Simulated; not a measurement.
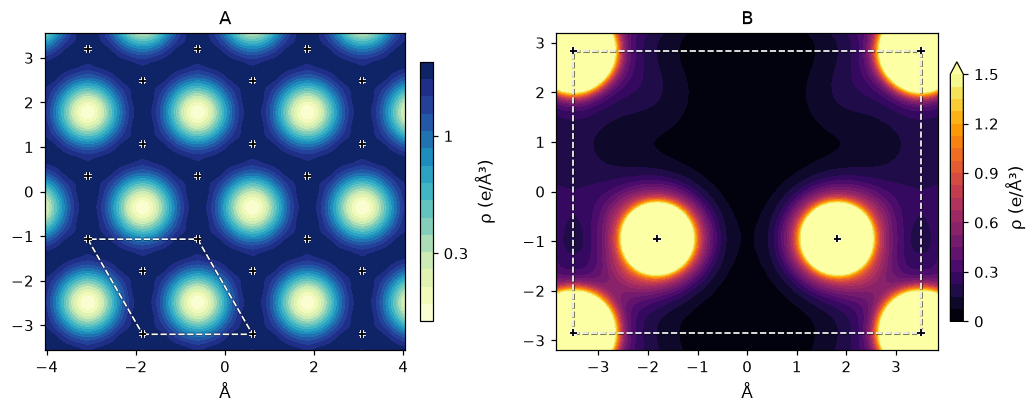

The valence charge density (pseudo) of 2 systems, each on a plane through atoms (crosses mark nuclei in the plane).

These are results of an electronic-structure code, DFT PBE+D3(BJ), scalar-relativistic, plane waves, PAW, not measurements.

System 1: WSe2, the (110) plane of the conventional cell. Space group P-6m2; a cell that goes back to a database of computed crystals (as listed there, or changed since), not necessarily the ambient phase.

```
W Se
1.0
     3.27901    0.00000    0.00000
    -1.63951    2.83971    0.00000
     0.00000    0.00000    7.00562
W Se
1 2
Cartesian
  0.0000 0.0000 0.0000
  0.0000 1.8931 1.6853
  0.0000 1.8931 5.3203
```

System 2: C, the (001) plane of the conventional cell. Space group P6/mmm; a cell that goes back to a database of computed crystals (as listed there, or changed since), not necessarily the ambient phase.

```
CELL_PARAMETERS angstrom
2.46474 0.00000 0.00000
-1.23237 2.13453 0.00000
0.00000 0.00000 3.56743
ATOMIC_POSITIONS crystal
C 0.33333 0.66667 0.00000
C 0.66667 0.33333 0.00000
```

Q: Which map belongs to which system?

A: Panel A is system 2, C: the plane holds C. C–C (1.42 Å): ρ is about 2 e/Å³ halfway. Panel B is system 1, WSe2: the plane holds W and Se. W–Se (2.53 Å): the density is about 0.55 e/Å³ at the midpoint.

Timing: of two timed runs behind this (PBE+D3(BJ) cell relaxation; inputs of 2 to 3 atoms), the shorter took 27 s of wall time and the longer 36 s, on 2 to 4 threads of AMD EPYC 7B13 (Zen 3) or Intel Xeon Platinum 8259CL (Skylake/Cascade Lake). The hosts were shared, and the program was a development build.
